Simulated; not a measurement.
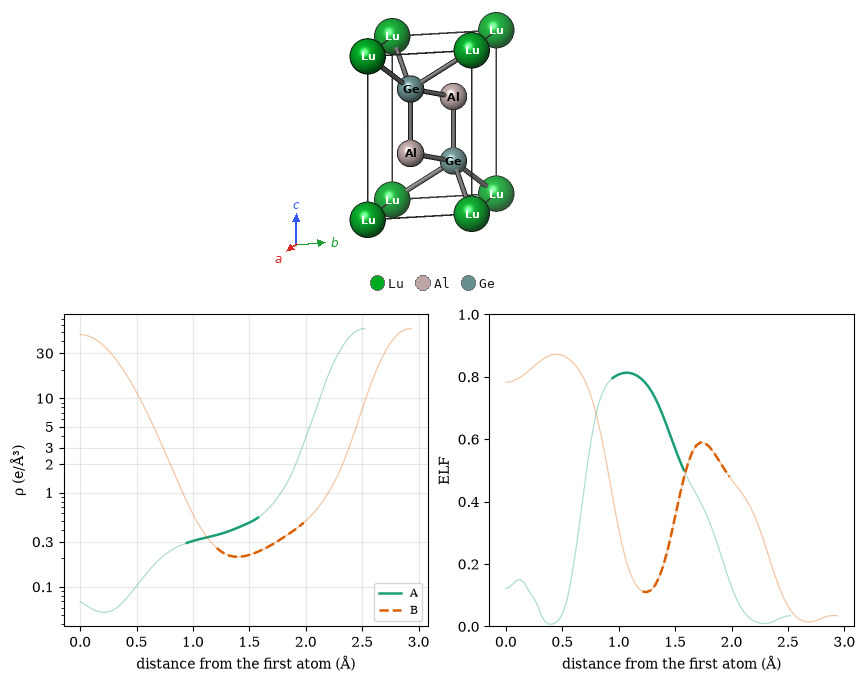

The picture shows: LuAl$_{2}$Ge$_{2}$. Valence pseudo-density and ELF along straight lines between neighbouring atoms. Thin, pale parts lie inside the atomic spheres. The structure is drawn too.

Space group P-3m1; started from the LuAl2Ge2 prototype; computed without spin polarisation.

Theory: DFT r2SCAN, scalar-relativistic, plane waves, PAW.

In a PAW calculation such maps are meaningful between the atoms, not at the nuclei.

Q: Which curve belongs to which contact (Al–Ge and Lu–Ge)? The first atom named is at distance zero.

A: Curve A: Al–Ge (2.52 Å): ρ at the midpoint is about 0.37 e/Å³; the ELF peaks at about 0.80 between the atoms. Curve B: Lu–Ge (2.94 Å): the density is about 0.21 e/Å³ at the midpoint; the ELF peaks at about 0.60 in the valence shell of Ge, 1.2 Å from its nucleus, and is about 0.30 at the midpoint: no shared electron pair shows on this line.

Cost: the r2SCAN single point behind this (5 atoms in its input) took 31 s of wall time on 4 threads of Intel Xeon Platinum 8488C (Sapphire Rapids), with a peak memory of 1 GiB. The host was shared with other jobs. The program was a development build.
